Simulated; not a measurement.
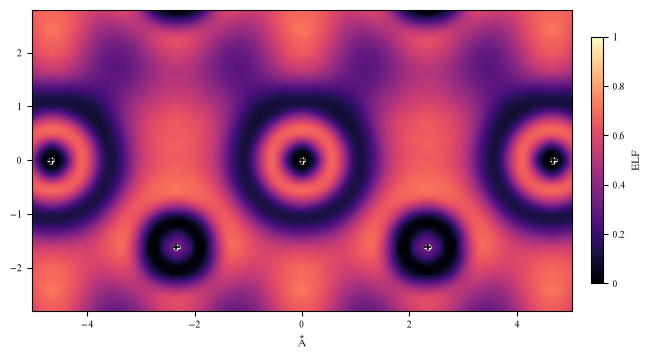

The electron localisation function on a plane through atoms (crosses mark nuclei in the plane).

The calculation used DFT PBEsol, scalar-relativistic, plane waves, PAW.

Candidates:
A. Ga3Sb, a = 4.32 Å, b = 4.32 Å, c = 9.52 Å, α = 90.00°, β = 90.00°, γ = 90.00°. Space group I4/mmm; a cell that goes back to a database of computed crystals (as listed there, or changed since), not necessarily the ambient phase; computed pressure about −3 GPa in this cell.
B. TiAl3, a = 2.84 Å, b = 4.68 Å, c = 4.90 Å, α = 90.00°, β = 90.00°, γ = 90.00°. Space group Pmm2; a cell that goes back to a database of computed crystals (as listed there, or changed since), not necessarily the ambient phase; computed pressure about −2 GPa in this cell; computed without spin polarisation.

**Which candidate gave the map?**

Candidate B: TiAl3 on the (100) plane of the conventional cell, which holds Ti and Al. Ti–Al (2.85 Å): the ELF is about 0.40 at the midpoint.

Cost: of two timed runs behind this (PBEsol single point; inputs of 4 atoms), the shorter took 26 s of wall time and the longer 44 s, on one thread of Intel Xeon Platinum 8488C (Sapphire Rapids). The hosts were shared, and the program was a development build.
